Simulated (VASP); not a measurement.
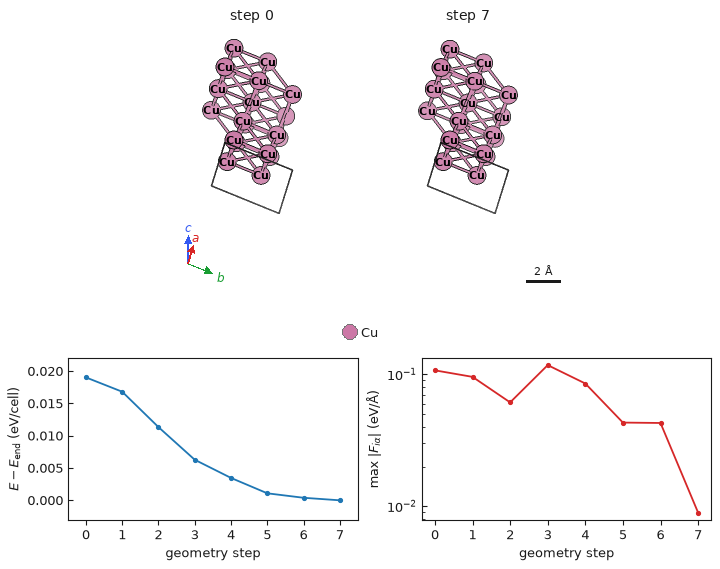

First and last geometry of a relaxation of a slab of composition Cu, with the history of the run. A ball-and-stick model of the cell of the calculation, outlined in the plane, without the vacuum, seen from a free direction.

The run lets the atoms move in a fixed cell. 8 atoms are held fixed.

All numbers below come from VASP, Kohn-Sham DFT of a periodic cell, RPBE, VASP PAW PBE potentials, recommended.

Input file:
```
SYSTEM = Cu
ALGO = Normal
DIPOL = 0.5 0.5 0.500
EDIFF = 1E-6
EDIFFG = -0.03
ENCUT = 450
GGA = RP
IBRION = 2
IDIPOL = 3
ISIF = 2
ISMEAR = 1
KPAR = 4
LASPH = .True.
LCHARG = .False.
LDIPOL = .True.
LREAL = Auto
LWAVE = .False.
NELM = 80
NSW = 90
PREC = Normal
SIGMA = 0.1
```

Launched with:
```bash
cat potpaw_PBE.64/Cu/POTCAR > POTCAR
mpirun -np 4 vasp_std > vasp.out
```

Question: What do the curves and the structures tell?

Answer: It converged. The largest moves, 0.072 Å, are those of Cu atoms. The cell doesn't change. Near-neighbour distances that change, for instance: Cu–Cu 2.602 → 2.571 Å. The energy falls by 19.0 meV per cell of the calculation in 7 geometry steps. Largest force component left free by the constraints: 0.11 eV/Å at the start, 0.0089 eV/Å at the end.

The RPBE relaxation behind this (16 atoms in its input) took 12 min of wall time on 4 MPI ranks of Intel Xeon Platinum 8488C (Sapphire Rapids). The host was shared with other jobs.
